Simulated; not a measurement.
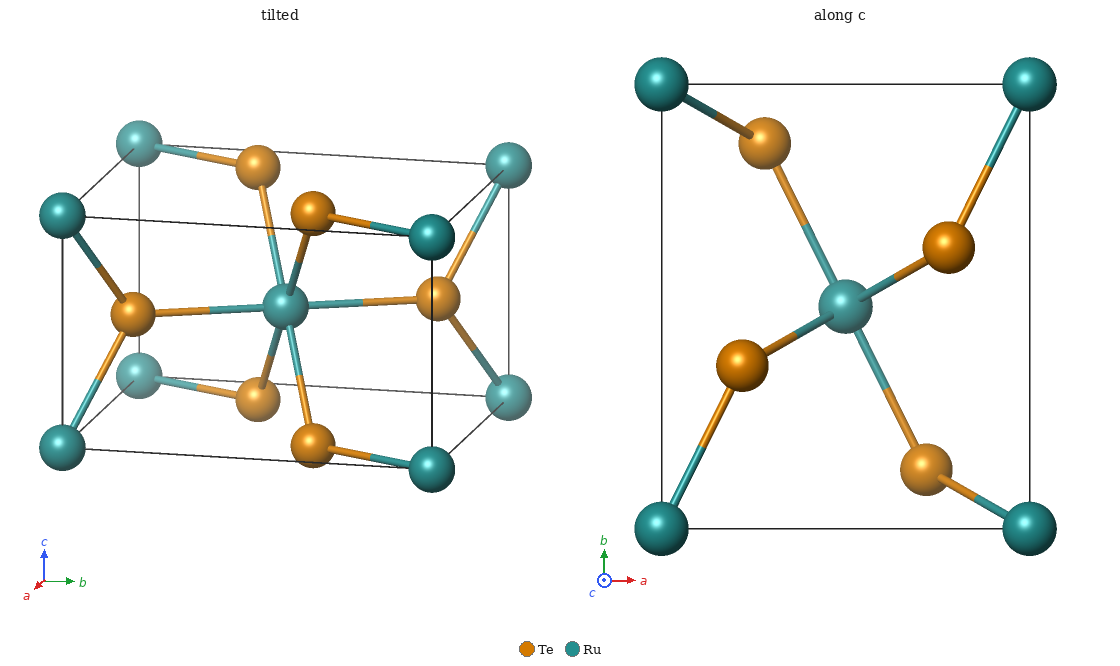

Structure drawing (ball-and-stick), viewed slightly off an axis and along the c axis. The frame is the conventional unit cell; atoms at its boundary are shown with their periodic copies. Cell: a = 5.33 Å, b = 6.44 Å, c = 4.04 Å, α = 90.00°, β = 90.00°, γ = 90.00°.

The structure comes from a structure as deposited in the Crystallography Open Database. Earlier steps of the study, as a rule a relaxation of our own, may have changed the cell and positions, so they can lie some per cent off the listed ones. The program was used for an electronic-structure calculation on it.

Summary of the structure:

The structure is one of Te₂Ru. The atoms follow space group Pnnm (No. 58); the Bravais lattice is primitive orthorhombic. Cell content 4 Te, 2 Ru; Z = 2. Te is linked to three Ru and one Te in a distorted tetrahedral arrangement (about 2.6 Å to Ru, 2.9 Å to Te). Ru sits among six Te in a distorted octahedral arrangement at about 2.6 Å. The bonds build a three-dimensional framework.

Method used: DFT r2SCAN, scalar-relativistic, plane waves, PAW. It ran with plane waves up to 500 eV, k-grid 8×6×10, Gaussian smearing of 0.02 eV, no spin polarisation.

Is it conducting or gapped at this level?

A semiconductor at this level, with a gap of 0.52 eV, indirect.

What are the atomic charges by Bader's partition?

Te +0.03 e; Ru -0.05 e.

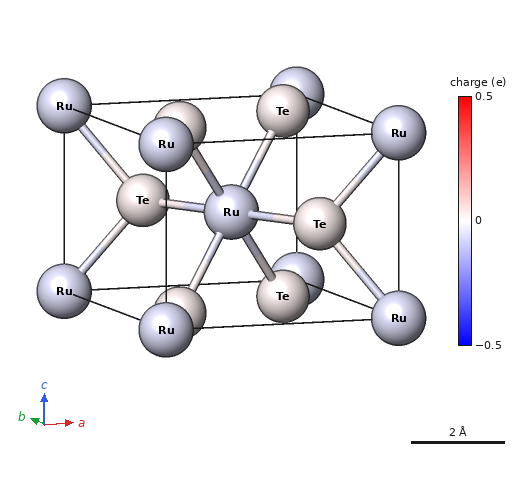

The atoms coloured by those charges. The run's cell of 6 atoms is drawn.

Can this geometry be taken as optimised?

Yes. All forces vanish to within 0.01 eV/Å. The pressure is 0.0 GPa, close to zero.

Run time: a run of the r2SCAN single point behind this (6 atoms in its input) took 5.8 min (wall time) on one thread of AMD EPYC 7R43 (Zen 3). Launch command: `dft run input.yaml --threads 1 --pin off --max-ram 2560MiB --backend cpu --events-out ev --progress --plain --runs-dir out`. The host was shared, so the time is rough. The program was a development build.
